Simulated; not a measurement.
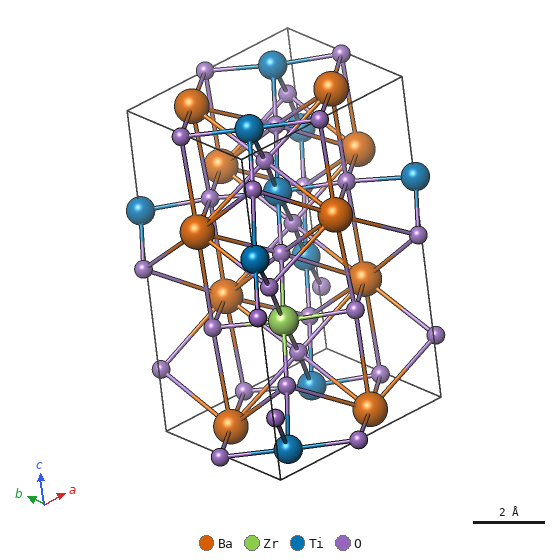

Drawn in the ball-and-stick manner and seen slightly off an axis. Thin lines show the supercell, with boundary atoms drawn in all their periodic places. The host is BaTiO₃, in a cell of 30 sites, and the cell is neutral.

Describe the defect.

Zirconium on a titanium site (a substitutional impurity). It is bonded to six O in a distorted octahedral arrangement at about 2.0 to 2.2 Å.

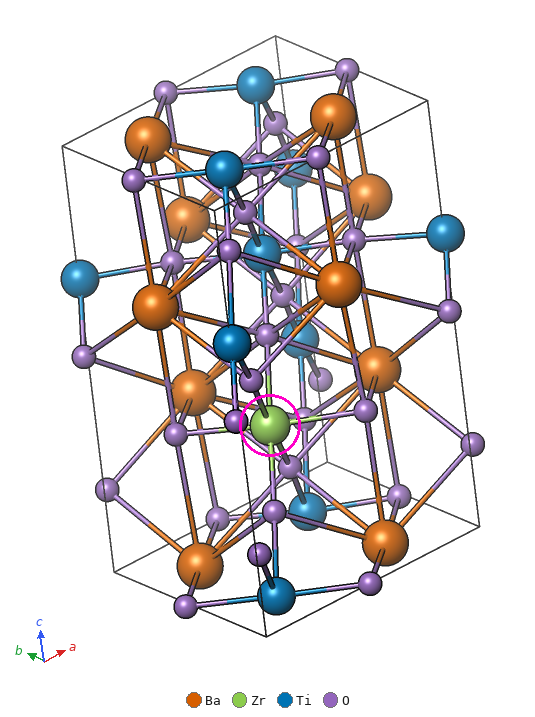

The same cell with a ring at the defect's site.

The atoms were relaxed in the host's cell with DFT PBE, scalar-relativistic, plane waves, PAW.

Cost: the PBE relaxation behind this needed 30 s on 8 threads of Intel Xeon Platinum 8259CL (Skylake/Cascade Lake). Shared machine; development build.
